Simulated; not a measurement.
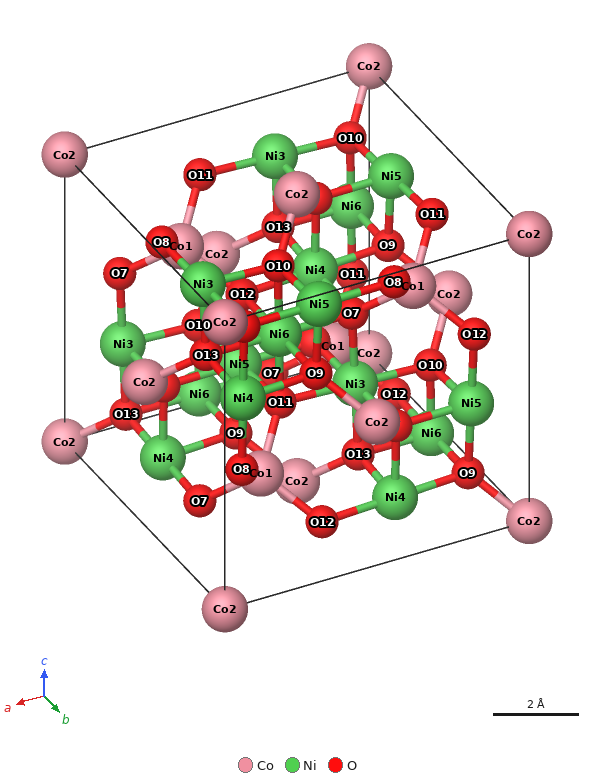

Fig. 1: The structure as given in the input (ball-and-stick view of the cell 4 times as large as that of the calculation, set on its symmetry axes, seen at an oblique angle; atoms are numbered from 1 in the order of the input).

## CoNi2O4: a changed input and its effect

System: CoNi2O4 (Fd-3m, 14 atoms in the cell).
Method of the first run: DFT PBE, scalar-relativistic, plane waves, PAW, spin-polarised.

The structure derives from a Materials Project entry. Text and figures count atoms from 1; the logs count them from 0 in places.

**Input file, the first run**
```yaml
crystal:
  lattice:
    - [0.0, 4.0616751068, 4.0616751068]
    - [4.0616751068, 0.0, 4.0616751068]
    - [4.0616751068, 4.0616751068, 0.0]
  atoms:
    - { symbol: Co, position: [0.25, 0.25, 0.25], spin: 2.54 }
    - { symbol: Co, position: [0.0, 0.0, 0.0], spin: 2.54 }
    - { symbol: Ni, position: [0.625, 0.125, 0.625], spin: -0.94 }
    - { symbol: Ni, position: [0.625, 0.625, 0.125], spin: -0.94 }
    - { symbol: Ni, position: [0.125, 0.625, 0.625], spin: -0.94 }
    - { symbol: Ni, position: [0.625, 0.625, 0.625], spin: -0.94 }
    - { symbol: O, position: [0.85510122, 0.38163293, 0.38163293] }
    - { symbol: O, position: [0.38163293, 0.38163293, 0.38163293] }
    - { symbol: O, position: [0.86836707, 0.39489878, 0.86836707] }
    - { symbol: O, position: [0.86836707, 0.86836707, 0.39489878] }
    - { symbol: O, position: [0.38163293, 0.38163293, 0.85510122] }
    - { symbol: O, position: [0.38163293, 0.85510122, 0.38163293] }
    - { symbol: O, position: [0.39489878, 0.86836707, 0.86836707] }
    - { symbol: O, position: [0.86836707, 0.86836707, 0.86836707] }
basis:
  ecutwfc: 420
kpoints:
  mp_grid: { grid: [8, 8, 8] }
hamiltonian:
  xc: pbe
scf:
  occupations: { method: gaussian, width: 0.1 }
output:
  forces: true
  stress: true
  eigenvalues: true
  populations: true
magnetization:
  spin_polarized: true
```

Launched with:
```bash
dft run input.yaml --threads 4 --pin off --max-ram 9216MiB --backend cpu --events-out ev --progress --plain --runs-dir out
```

Hardware: 4 threads of Arm Neoverse V1, 24 GiB of memory available, shared host.

**Output, shortened to warnings, some set-up lines, iterations and results (the first run)**
```
Basis set: ecut = 420 eV, 2685 PW (Γ), exchange–correlation on 80×80×80 points (8 copies of the dense FFT grid, shifted against one another)
Symmetry: 48 space group operations
k-points: 29 of 512
Initial density: superposition of atomic densities (chi_scale 0.1, normalization cell, long waves kept (reshape's long-wave potential 0.02 eV rms))
[...]
SCF iter   1: F=—  HF=-38137.277407 eV  |F-HF|=—  |Δ(HF+E_count)|=         —  Δρ=1.13e-1 (↑1.13e-1 ↓8.19e-2)  dr2=3.50e1  dr2_m=6.48e-1  M=2.051 μB ∫|m|=7.363 μB  β_m=0.30  …
SCF iter   2: F=—  HF=-38141.208112 eV  |F-HF|=—  |Δ(HF+E_count)|=    3.93e0  Δρ=5.06e-2 (↑5.06e-2 ↓3.28e-2)  dr2=4.69e0  dr2_m=5.99e-1  M=2.000 μB ∫|m|=8.549 μB  β_m=0.36  …
SCF iter   3: F=—  HF=-38142.725483 eV  |F-HF|=—  |Δ(HF+E_count)|=    1.52e0  Δρ=2.95e-2 (↑2.95e-2 ↓2.63e-2)  dr2=2.57e0  dr2_m=2.86e-1  M=2.000 μB ∫|m|=8.836 μB  β_m=0.56  …
SCF iter   4: F=—  HF=-38143.264152 eV  |F-HF|=—  |Δ(HF+E_count)|=   5.39e-1  Δρ=1.43e-2 (↑1.30e-2 ↓1.43e-2)  dr2=5.34e-1  dr2_m=1.20e-2  M=2.000 μB ∫|m|=9.055 μB  β_m=0.51  …
SCF iter   5: F=—  HF=-38143.242191 eV  |F-HF|=—  |Δ(HF+E_count)|=   2.20e-2  Δρ=8.23e-3 (↑8.23e-3 ↓6.47e-3)  dr2=2.18e-1  dr2_m=1.50e-2  M=2.000 μB ∫|m|=9.291 μB  β_m=0.74  …
[... 7 lines ...]
SCF iter  13: F=—  HF=-38143.300724 eV  |F-HF|=—  |Δ(HF+E_count)|=   1.85e-7  Δρ=1.11e-5 (↑1.11e-5 ↓1.01e-5)  dr2=4.15e-7  dr2_m=8.61e-9  M=2.000 μB ∫|m|=9.266 μB  β_m=0.89  …
SCF iter  14: F=—  HF=-38143.300724 eV  |F-HF|=—  |Δ(HF+E_count)|=   3.84e-8  Δρ=5.30e-6 (↑5.30e-6 ↓5.18e-6)  dr2=1.15e-7  dr2_m=5.24e-10  M=2.000 μB ∫|m|=9.266 μB  β_m=0.95  …
SCF iter  15: F=—  HF=-38143.300724 eV  |F-HF|=—  |Δ(HF+E_count)|=   5.62e-9  Δρ=1.90e-6 (↑1.90e-6 ↓1.18e-6)  dr2=6.34e-9  dr2_m=1.08e-9  M=2.000 μB ∫|m|=9.266 μB  β_m=0.81  …
SCF iter  16: F=-38143.300724 eV  HF=-38143.300724 eV  |F-HF|=2.08e-8  |Δ(HF+E_count)|=  1.67e-10  Δρ=3.77e-6 (↑1.05e-6 ↓3.77e-6)  dr2=2.36e-8  dr2_m=2.87e-9  M=2.000 μB …
SCF 1 converged in 16 iterations: F = -38143.300724 eV  dr2 = 2.36e-8
SCF converged after 16 iterations
Magnetization: 2.0000 μB (78.0000 up, 76.0000 down)
Absolute magnetization: 9.2659 μB (∫|ρ↑−ρ↓|, with the PAW one-centre terms)
Spin contamination: 3.4627 ħ² per cell (⟨S²⟩ above its minimum at these occupations)
Per-site moments (μB) at R_I (Å): [(2.2874338199606745, 0.7639840596770299), (2.2874338199606745, 0.7639840596770299), (-0.857768077941437, 0.8160998789023846), (-0.8577680779414367, 0.8160998789023846), (-0.8577680779414375, 0.8160998789023846), (-0.8577680779414367, 0.8160998789023846), …
Free energy (F): -38143.300724 eV
Harris-Foulkes:  -38143.300724 eV  (|F-HF|=2.08e-8)
Internal energy: -38143.277057 eV  (E = F + TS)
E sigma→0 (E₀):  -38143.288891 eV
Entropy (-TS):   -0.023667 eV (-1.691 meV/atom)
Fermi energy:    12.088133 eV
--- Per-component energies (eV) ---
  E_band       = -2229.576877
  E_kinetic    = 3394.534194
  E_local      = -25864.964055  (includes V_loc(G=0)·N_el)
  E_nonlocal   = 3848.104267
  E_hartree    = 10656.751123
  E_xc         = -1234.258780
  E_vxc        = -1583.682226  (∫ρ·V_xc dr)
  E_paw        = -10802.349358  (= ΣΔE_a)
  E_vpaw       = -3337.101967  (= ΣTr[D̂ρ^β])
  E_aug_tail   = 0.021590  (compensation charges beyond the density's cutoff)
  E_ewald      = -18141.116038
  E_smearing   = -0.023667  (= −TS)
  E_closure    = -0.000000  (closes the sum)
  Σ components = -38143.300724   (vs F -38143.300724, Δ=0.00e0)
--- Forces (eV/Å), atoms counted from 1 ---
  atom   1  Co     0.00000000     0.00000000     0.00000000
  atom   2  Co     0.00000000    -0.00000000     0.00000000
  atom   3  Ni     0.00000000    -0.00000000    -0.00000000
  atom   4  Ni     0.00000000    -0.00000000    -0.00000000
  atom   5  Ni     0.00000000    -0.00000000     0.00000000
  atom   6  Ni     0.00000000    -0.00000000    -0.00000000
  atom   7  O      0.18991272    -0.18991272    -0.18991272
  atom   8  O      0.18991272     0.18991272     0.18991272
  atom   9  O      0.18991272    -0.18991272     0.18991272
  atom  10  O      0.18991272     0.18991272    -0.18991272
  atom  11  O     -0.18991272    -0.18991272     0.18991272
  atom  12  O     -0.18991272     0.18991272    -0.18991272
  atom  13  O     -0.18991272     0.18991272     0.18991272
  atom  14  O     -0.18991272    -0.18991272    -0.18991272
  max |Σ_I F_I| component: 8.33e-17 eV/Å
--- Stress (GPa, compression-positive) ---
[...]
```

The input of the second run differs as follows (lines with − go, lines with + come):
```diff
-    - [0.0, 4.0616751068, 4.0616751068]
-    - [4.0616751068, 0.0, 4.0616751068]
-    - [4.0616751068, 4.0616751068, 0.0]
+    - [0.0, 4.0459581583, 4.0459581583]
+    - [4.0459581583, 0.0, 4.0459581583]
+    - [4.0459581583, 4.0459581583, 0.0]
-    - { symbol: O, position: [0.85510122, 0.38163293, 0.38163293] }
-    - { symbol: O, position: [0.38163293, 0.38163293, 0.38163293] }
-    - { symbol: O, position: [0.86836707, 0.39489878, 0.86836707] }
-    - { symbol: O, position: [0.86836707, 0.86836707, 0.39489878] }
-    - { symbol: O, position: [0.38163293, 0.38163293, 0.85510122] }
-    - { symbol: O, position: [0.38163293, 0.85510122, 0.38163293] }
-    - { symbol: O, position: [0.39489878, 0.86836707, 0.86836707] }
-    - { symbol: O, position: [0.86836707, 0.86836707, 0.86836707] }
+    - { symbol: O, position: [0.8512159211, 0.3829280263, 0.3829280263] }
+    - { symbol: O, position: [0.3829280263, 0.3829280263, 0.3829280263] }
+    - { symbol: O, position: [0.8670719737, 0.3987840789, 0.8670719737] }
+    - { symbol: O, position: [0.8670719737, 0.8670719737, 0.3987840789] }
+    - { symbol: O, position: [0.3829280263, 0.3829280263, 0.8512159211] }
+    - { symbol: O, position: [0.3829280263, 0.8512159211, 0.3829280263] }
+    - { symbol: O, position: [0.3987840789, 0.8670719737, 0.8670719737] }
+    - { symbol: O, position: [0.8670719737, 0.8670719737, 0.8670719737] }
+  initial_density: { chi_scale: 0.1 }
-  populations: true
```

What does this change do to the results?

With the same functional and potentials, the second run lies 1.8 meV per atom higher. The pressure goes from 3.78 to 6.31 GPa. The largest force goes from 0.329 to 0.016 eV/Å. The volume per atom goes from 9.57 to 9.46 Å³. The SCF takes 15 iterations against 16. The plane waves at Γ go from 2685 to 2637.

**Output, shortened to warnings, some set-up lines, iterations and results (the second run)**
```
Basis set: ecut = 420 eV, 2637 PW (Γ), exchange–correlation on 80×80×80 points (8 copies of the dense FFT grid, shifted against one another)
Symmetry: 48 space group operations
k-points: 29 of 512
Initial density: superposition of atomic densities (chi_scale 0.1, normalization cell, long waves kept (reshape's long-wave potential 0.01 eV rms))
[...]
SCF iter   1: F=—  HF=-38136.901541 eV  |F-HF|=—  |Δ(HF+E_count)|=         —  Δρ=1.11e-1 (↑1.11e-1 ↓8.06e-2)  dr2=3.27e1  dr2_m=6.92e-1  M=2.040 μB ∫|m|=7.231 μB  β_m=0.30  …
SCF iter   2: F=—  HF=-38140.983238 eV  |F-HF|=—  |Δ(HF+E_count)|=    4.08e0  Δρ=5.05e-2 (↑5.05e-2 ↓3.20e-2)  dr2=4.70e0  dr2_m=4.99e-1  M=2.000 μB ∫|m|=8.354 μB  β_m=0.36  …
SCF iter   3: F=—  HF=-38142.648324 eV  |F-HF|=—  |Δ(HF+E_count)|=    1.67e0  Δρ=2.90e-2 (↑2.90e-2 ↓2.51e-2)  dr2=2.46e0  dr2_m=2.30e-1  M=2.000 μB ∫|m|=8.637 μB  β_m=0.56  …
SCF iter   4: F=—  HF=-38143.262734 eV  |F-HF|=—  |Δ(HF+E_count)|=   6.14e-1  Δρ=1.29e-2 (↑1.29e-2 ↓1.28e-2)  dr2=4.75e-1  dr2_m=6.86e-3  M=2.000 μB ∫|m|=8.852 μB  β_m=0.52  …
SCF iter   5: F=—  HF=-38143.225202 eV  |F-HF|=—  |Δ(HF+E_count)|=   3.75e-2  Δρ=7.80e-3 (↑7.80e-3 ↓7.69e-3)  dr2=2.41e-1  dr2_m=1.77e-2  M=2.000 μB ∫|m|=9.092 μB  β_m=0.70  …
[... 6 lines ...]
SCF iter  12: F=—  HF=-38143.276042 eV  |F-HF|=—  |Δ(HF+E_count)|=   2.44e-4  Δρ=4.10e-5 (↑2.45e-5 ↓4.10e-5)  dr2=3.05e-6  dr2_m=1.60e-7  M=2.000 μB ∫|m|=9.023 μB  β_m=0.97  …
SCF iter  13: F=—  HF=-38143.276042 eV  |F-HF|=—  |Δ(HF+E_count)|=   1.97e-7  Δρ=1.96e-5 (↑1.30e-5 ↓1.96e-5)  dr2=9.20e-7  dr2_m=8.03e-8  M=2.000 μB ∫|m|=9.024 μB  β_m=0.96  …
SCF iter  14: F=—  HF=-38143.276042 eV  |F-HF|=—  |Δ(HF+E_count)|=   2.50e-8  Δρ=4.56e-6 (↑4.56e-6 ↓3.06e-6)  dr2=4.78e-8  dr2_m=2.49e-9  M=2.000 μB ∫|m|=9.023 μB  β_m=0.90  …
SCF iter  15: F=-38143.276042 eV  HF=-38143.276042 eV  |F-HF|=6.40e-10  |Δ(HF+E_count)|=  4.66e-10  Δρ=1.21e-6 (↑1.21e-6 ↓7.59e-7)  dr2=3.23e-9  dr2_m=1.54e-10  M=2.000 μB …
SCF 1 converged in 15 iterations: F = -38143.276042 eV  dr2 = 3.23e-9
SCF converged after 15 iterations
Magnetization: 2.0000 μB (78.0000 up, 76.0000 down)
Absolute magnetization: 9.0237 μB (∫|ρ↑−ρ↓|, with the PAW one-centre terms)
Spin contamination: 3.3095 ħ² per cell (⟨S²⟩ above its minimum at these occupations)
Per-site moments (μB) at R_I (Å): [(2.2612205507132863, 0.7685153025299992), (2.261220550713285, 0.7685153025299989), (-0.8247244435469445, 0.8088820085422711), (-0.8247244435469453, 0.8088820085422711), (-0.8247244435469449, 0.8088820085422711), (-0.8247244435469455, 0.8088820085422713), …
Free energy (F): -38143.276042 eV
Harris-Foulkes:  -38143.276042 eV  (|F-HF|=6.40e-10)
Internal energy: -38143.252490 eV  (E = F + TS)
E sigma→0 (E₀):  -38143.264266 eV
Entropy (-TS):   -0.023552 eV (-1.682 meV/atom)
Fermi energy:    12.351454 eV
--- Per-component energies (eV) ---
  E_band       = -2199.962275
  E_kinetic    = 3397.805892
  E_local      = -25811.567709  (includes V_loc(G=0)·N_el)
  E_nonlocal   = 3847.814438
  E_hartree    = 10643.425103
  E_xc         = -1235.450967
  E_vxc        = -1585.335760  (∫ρ·V_xc dr)
  E_paw        = -10801.662889  (= ΣΔE_a)
  E_vpaw       = -3335.553085  (= ΣTr[D̂ρ^β])
  E_aug_tail   = 0.020943  (compensation charges beyond the density's cutoff)
  E_ewald      = -18183.637300
  E_smearing   = -0.023552  (= −TS)
  E_closure    = -0.000000  (closes the sum)
  Σ components = -38143.276042   (vs F -38143.276042, Δ=0.00e0)
--- Forces (eV/Å), atoms counted from 1 ---
  atom   1  Co    -0.00000000     0.00000000    -0.00000000
  atom   2  Co     0.00000000     0.00000000     0.00000000
  atom   3  Ni     0.00000000     0.00000000     0.00000000
  atom   4  Ni     0.00000000    -0.00000000    -0.00000000
  atom   5  Ni     0.00000000     0.00000000     0.00000000
  atom   6  Ni     0.00000000    -0.00000000     0.00000000
  atom   7  O     -0.00938808     0.00938808     0.00938808
  atom   8  O     -0.00938808    -0.00938808    -0.00938808
  atom   9  O     -0.00938808     0.00938808    -0.00938808
  atom  10  O     -0.00938808    -0.00938808     0.00938808
  atom  11  O      0.00938808     0.00938808    -0.00938808
  atom  12  O      0.00938808    -0.00938808     0.00938808
  atom  13  O      0.00938808    -0.00938808    -0.00938808
  atom  14  O      0.00938808     0.00938808     0.00938808
  max |Σ_I F_I| component: 3.12e-17 eV/Å
--- Stress (GPa, compression-positive) ---
[...]
```

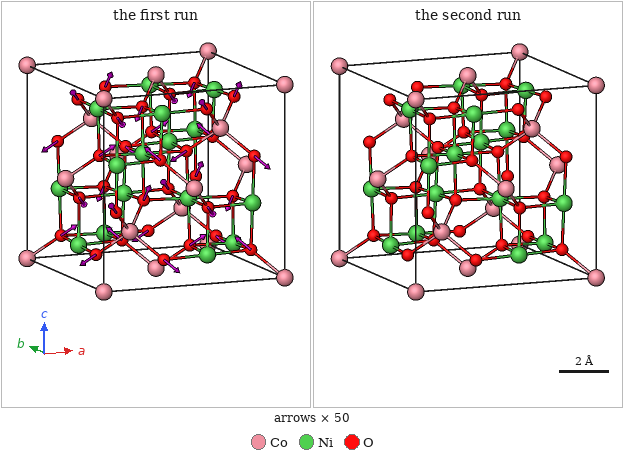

Fig. 2: The two input geometries at one scale (ball-and-stick view of the cell 4 times as large as that of the calculation, set on its symmetry axes, seen slightly off an axis). The pink arrows on the first give the shifts of the atoms relative to the cell, with their mean removed, magnified 50 times. The largest moves relative to the cell, 0.018 Å, are those of O atoms. Co and Ni stay in place. (The mean shift of all atoms is removed.) The drawn cell changes as follows: a = b = c 8.123 → 8.092 Å (−0.4 %); the volume changes by −1.2 %. Among the contacts that change: Ni–O 1.978 → 1.961 Å, Co–O 1.852 → 1.863 Å.

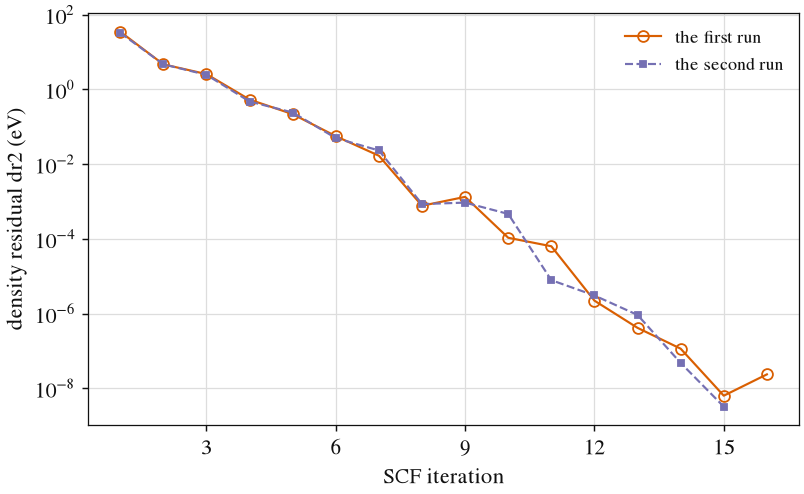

Fig. 3: Convergence of the two runs: density residual dr2 against the SCF iteration. The first run takes 16 iterations in all, and the second run takes 15.

**The two runs side by side**

| quantity | the first run | the second run |
| --- | --- | --- |
| outcome | converged | converged |
| free energy per atom (eV) | −2724.5215 | −2724.5197 |
| energy per atom, smearing taken to zero (eV) | −2724.5206 | −2724.5189 |
| gap on the mesh (eV) | 0.00 | 0.00 |
| net moment of the cell (μB) | 2.00 | 2.00 |
| absolute moment of the cell (μB) | 9.27 | 9.02 |
| pressure (GPa) | 3.78 | 6.31 |
| volume per atom (Å³) | 9.57 | 9.46 |
| largest force (eV/Å) | 0.329 | 0.016 |
| SCF iterations | 16 | 15 |
| irreducible k-points | 29 | 29 |
| plane waves at Γ | 2685 | 2637 |
| wall time (shared host) | 31 s | 26 s |

For the second run: The cell is under a pressure of 6.3 GPa at this level, so it is not at its equilibrium volume.
